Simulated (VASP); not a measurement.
## Electronic structure of PbSe in real space

The calculation's input:

```
SYSTEM = PbSe
PREC = Accurate
ENCUT = 520
EDIFF = 1E-6
ISMEAR = 0
SIGMA = 0.02
LREAL = .False.
LASPH = .True.
NELM = 100
ALGO = Fast
ISIF = 2
LWAVE = .False.
LCHARG = .True.
GGA = PE
LELF = .True.
LVHAR = .True.
NBANDS = 28
```

Launched as:

```sh
cat potpaw_PBE.64/Pb_d/POTCAR potpaw_PBE.64/Se/POTCAR > POTCAR
mpirun -np 1 vasp_std > vasp.out
```

Below, planes, directions and counts refer to the conventional cell (a = 4.57 Å, b = 4.59 Å, c = 12.71 Å, α = 99.71°, β = 100.30°, γ = 90.58°).

Space group P1; a structure from a database of computed crystals, not necessarily the ambient phase; changed on purpose from its base cell (all atoms moved at random, cell strained at random); not relaxed (largest force 1.2 eV/Å); computed pressure about −2 GPa in this cell.

The calculation used Kohn-Sham DFT of a periodic cell, PBE, VASP PAW PBE potentials, recommended (VASP).

Core electrons are frozen (PAW), and the valence fields are smoothed inside the atomic spheres.

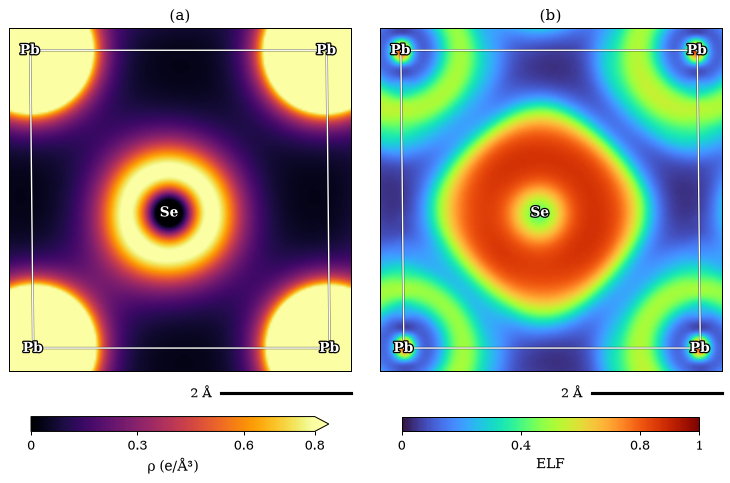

Figure 1. (a) valence charge density (pseudo); (b) ELF on the (001) plane of the conventional cell.

> What does the map show?

The section cuts through Pb and Se sites. Pb–Se (2.95 Å): ρ is about 0.27 e/Å³ halfway; the ELF is about 0.40 at the midpoint and 0.25 at its lowest between the atoms. Pb–Se (3.23 Å): the density is about 0.16 e/Å³ at the midpoint; the ELF is about 0.25 at the midpoint; no localised pair shows between them. Pb–Se (3.30 Å): ρ at the midpoint is about 0.15 e/Å³; the ELF is about 0.25 at the midpoint. Between the atoms the lowest density in this plane is 0.03 e/Å³.

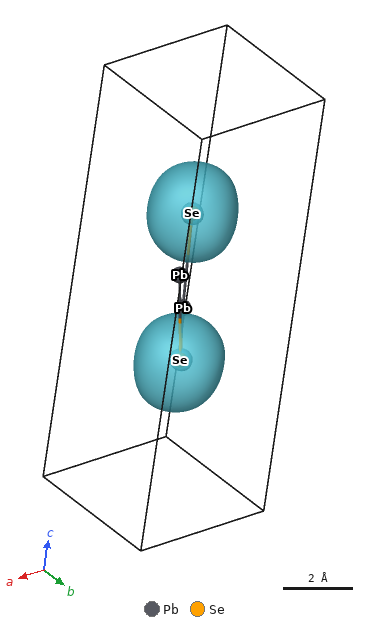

Figure 2. Isosurface of the ELF at 0.65 (cyan), seen at an oblique angle. Only the valence region is drawn (cores and ρ < 0.01 e/Å³ removed). Sticks mark near contacts.

> Identify the bonds, lone pairs and shells in this picture.

At this value the surface marks out two regions wrapped around Se (the valence shell of each), counted in one cell of 4 atoms. Regions shared between cells count once.


 Pb–Se (3.00 Å): the ELF is about 0.40 at the midpoint and 0.25 at its lowest between the atoms.

> Metal or insulator at this level of theory?

It is gapped, with a Kohn–Sham gap of 1.2 eV at the computed k-points, an upper bound to the gap of this method.

Cost: the PBE single point behind this (4 atoms in its input) took 26 min of wall time on one MPI rank of Intel Xeon 6975P-C (Granite Rapids). The host was shared, so the time is rough.
